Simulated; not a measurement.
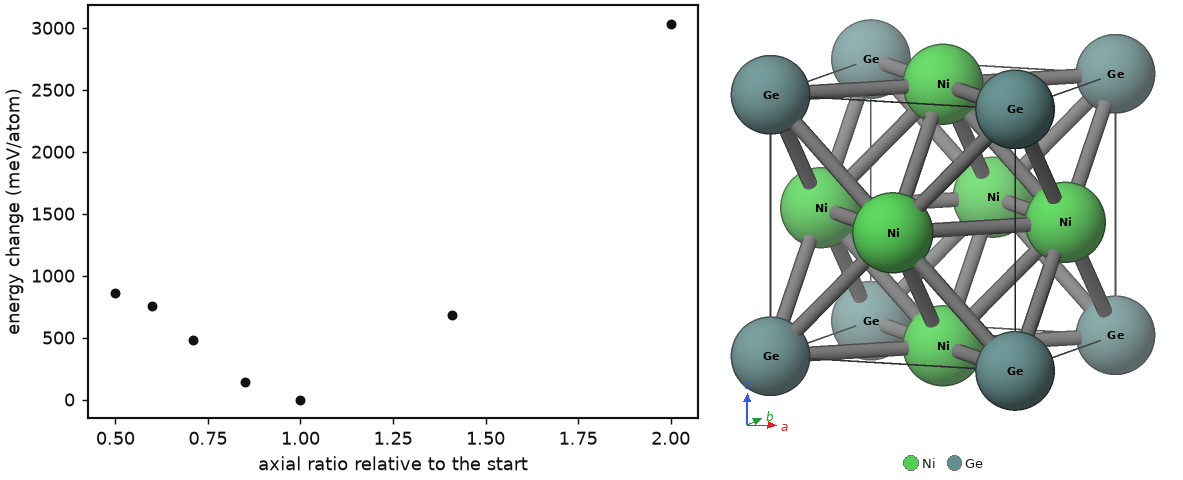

Plotted: energy change against relative axial ratio for Ni₃Ge, space group Pm-3m (No. 221). The cell is drawn beside the plot.

Starting cell:
```xyz
4
Lattice="3.5249 0.0000 0.0000 0.0000 3.5249 0.0000 0.0000 0.0000 3.5249" Properties=species:S:1:pos:R:3 pbc="T T T"
Ni    1.7625    0.0000    1.7625
Ni    0.0000    1.7625    1.7625
Ni    1.7625    1.7625    0.0000
Ge    0.0000    0.0000    0.0000
```

Calculation: deformation of a crystal at fixed volume, lengths along the axis scaled against those across it, fractional coordinates fixed, by plane-wave density functional theory with PAW datasets, free energies less that of the undisturbed cell, pressure positive in compression; scalar-relativistic. Level: PBEsol, no spin polarisation.

| setting | value |
| --- | --- |
| wave cutoff | 420 eV |
| k mesh | 16×16×16 |
| occupations | Gaussian |
| smearing width | 0.15 eV |
| k shift | (0, 0, 0) (mesh steps) |
| start | relaxed |
| path | trigonal |
| axis direction | (0.5774, 0.5774, 0.5774) (Cartesian unit vector) |

From this curve and the settings, what does the calculation give for the pressure at the same points?

The pressure goes from 36 GPa at relative axial ratio 0.50 to 153 GPa at 2.00, not monotonically, with a low of 0 GPa at 1.00.

```tsv
axial ratio relative to the start	pressure (GPa)
0.50	36
0.60	31
0.71	20
0.85	6
1.00	0
1.41	36
2.00	153
```

Note: no spin polarisation, a magnetic state may lie lower.

Cost: 7 of the runs behind this (PBEsol single point; inputs of 4 atoms) took 15 to 50 s of wall time each (median 37 s), on one thread of virtual AMD Turin (Zen 5). Launch command: `dft run input.yaml --threads 1 --pin off --max-ram 2560MiB --backend cpu --events-out ev --progress --plain --runs-dir out`. The hosts were shared with other jobs. The program was a development build.
